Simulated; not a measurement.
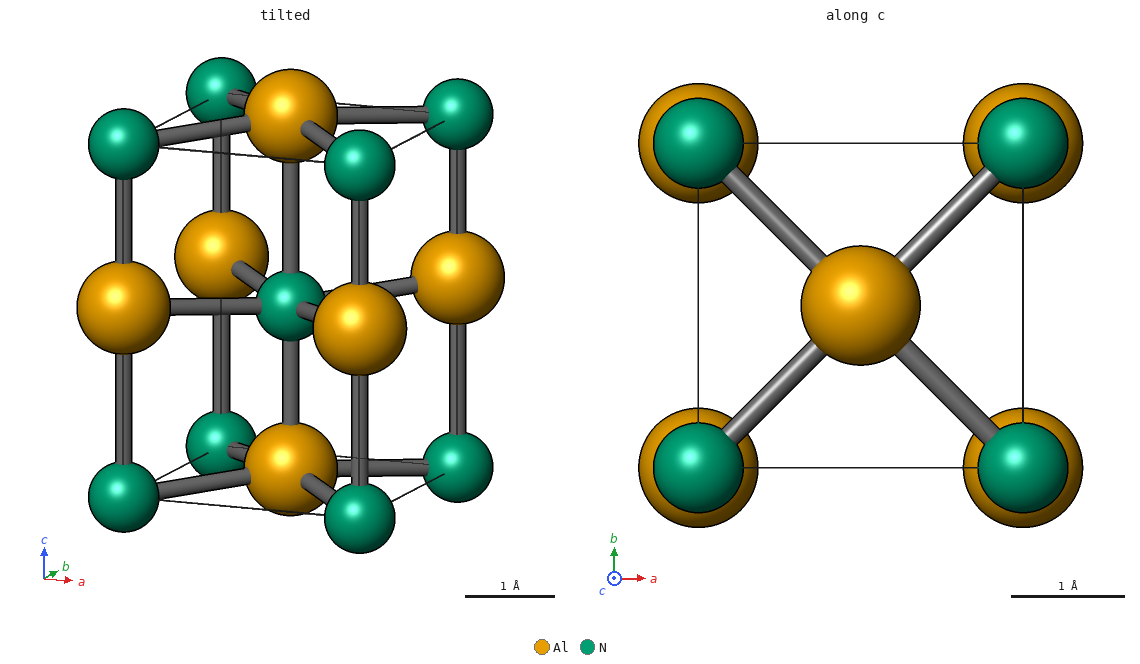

Ball-and-stick representation of a periodic structure, projected slightly off an axis and along the c axis. The conventional unit cell is drawn as a box.

AlN, space group I4mm (No. 107), a = 2.88 Å, b = 2.88 Å, c = 4.07 Å, α = 90.00°, β = 90.00°, γ = 90.00°.

Calculation details: unnamed code, DFT PBE, scalar-relativistic, plane waves, PAW; a cutoff energy of 420 eV, k-points about 0.27 Å⁻¹ apart, Gaussian smearing of 0.02 eV, no spin polarisation.

Q: Does it come out as a metal, or with a gap?

A: An insulator at this level, with a gap of 4.38 eV on the k-mesh (the true edges may lie between mesh points, so the gap can be somewhat smaller).

Q: How far is the cell from zero pressure?

A: The computed pressure is 3.9 GPa (compressed: it would expand). The stress isn't hydrostatic: its largest component is 12.5 GPa in size.

It goes back to a structure listed in the Materials Project. The cell was then strained or its atoms displaced on purpose. A calculation with the program used it as input.

At this level of theory the cell isn't at rest (forces up to 1.2 eV/Å), so its distances can differ from those at equilibrium, the more so the softer the solid.

Cost: the PBE single point behind this (2 atoms in its input) took 3.3 s of wall time on one thread (processor not recorded). Command: `dft run input.yaml --threads 1 --pin off --max-ram 1331MiB --backend cpu --events-out ev --progress --plain --runs-dir out`. The program was a development build.
